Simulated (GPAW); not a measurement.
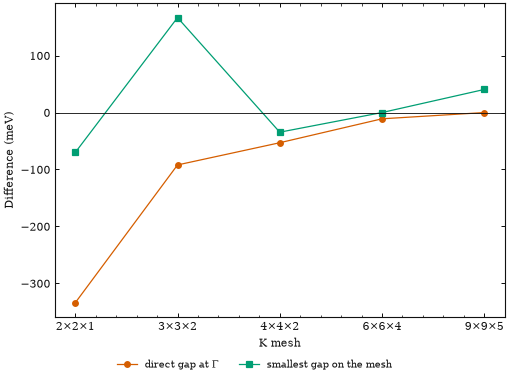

Gaps of CdI2-type ZrSe2, space group P-3m1 (No. 164), 3 atoms in the cell (a = 3.798 Å, c = 6.192 Å (hexagonal axes)) as the k mesh is raised, all else fixed. The plot shows differences from the last run, and for the smallest gap from the finest mesh that holds both band edges. Method: PBE, GPAW PAW data sets (gpaw-data 1.2.1), no spin polarisation, no spin-orbit coupling, 600 eV cutoff, Fermi-Dirac smearing of 0.05 eV (GPAW).

Q: How well are these gaps converged with the k mesh?

A: The direct gap at Γ starts −334 meV from the last run and still moves by 11 meV in the last step, from 6×6×4 to 9×9×5. The smallest gap needs the band edges (Γ and L) on the mesh. The meshes that have them give 0.334 eV (4×4×2) and 0.369 eV (6×6×4), the last being the best value; the others give 0.299 eV (2×2×1), 0.535 eV (3×3×2) and 0.409 eV (9×9×5).

| k mesh | direct gap at Γ (eV) | smallest gap on the mesh (eV) |
| --- | --- | --- |
| 2×2×1 | 0.720 | 0.299 |
| 3×3×2 | 0.962 | 0.535 |
| 4×4×2 | 1.001 | 0.334 |
| 6×6×4 | 1.043 | 0.369 |
| 9×9×5 | 1.054 | 0.409 |

Spin-orbit coupling is left out, which matters for Se. LDA, GGA and most meta-GGA functionals understate gaps.

Timing: 5 timed runs behind this took 4.2 to 48 s of wall time each (median 9.5 s), on one thread of Arm Neoverse V2. The hosts were shared with other jobs.
